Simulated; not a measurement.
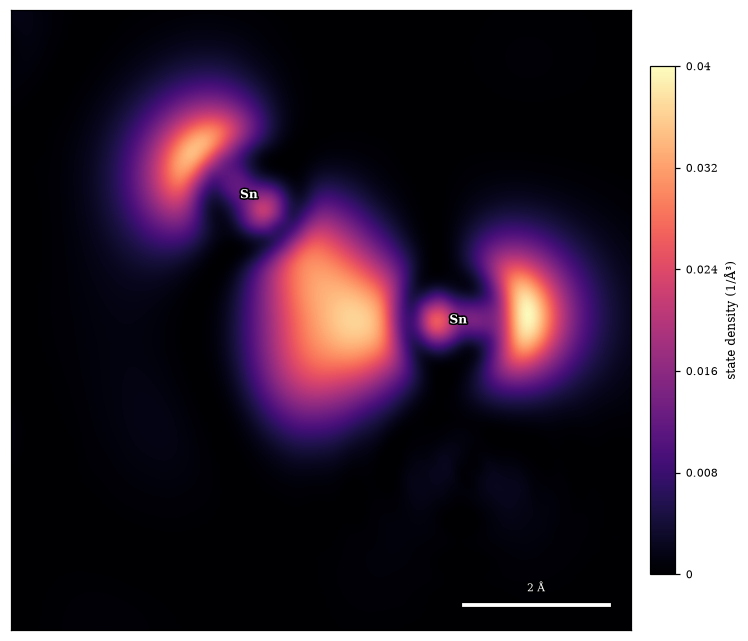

Figure 1: An oxygen vacancy in SnO (64-site supercell, relaxed). Density of the Kohn–Sham states between −0.62 and −0.56 eV from the Fermi level (set midway between the highest filled and lowest empty level), scaled to one electron: a map on a plane through the defect site (centre) and two of its neighbours; periodic copies of the defect may show near the edges.

Host space group Pmn2_1; k mesh 1×1×1 (Γ alone, too coarse to place levels well against the band edges), Gaussian smearing of 0.05 eV; spin-polarised. The host cell comes from a database of computed structures, not from a measurement. The defect started at one place with small seeded moments; other sites and spin states weren't tried.

Method: DFT PBE, scalar-relativistic, plane waves, PAW.

In a PAW calculation such maps are meaningful between the atoms, not at the nuclei.

Question: Is this a localised defect state, and where does it sit?

Answer: The summed density of these states has much of its density in the empty site itself. Atomic cells share that density out among the neighbours: about 60 % lies on the three atoms within 2.0 Å of the site, out of 63. The largest shares are on one Sn atom 1.9 Å from the site (20 %) and two Sn atoms 2.0 Å from the site (35 % together). Projected on a minimal set of atomic orbitals, a measure other than the cells, its character is Sn 5p (70 %), O 2p (15 %) and Sn 5s (10 %). The window holds 2 spin-orbitals, filled. The perfect supercell's gap on this k mesh is 1.9 eV (semilocal functionals narrow gaps, and a coarse mesh can miss the band edges).

Timing: 4 timed runs behind this (inputs of 63 to 64 atoms) took 5.8 s to 1.7 min of wall time each, on 8 threads of Arm Neoverse V1. Launch command: `dft run input.yaml --threads 8 --pin off --max-ram 16384MiB --backend cpu --events-out ev --progress --plain --runs-dir out`. The machines were shared, so the times are rough. The program was a development build.
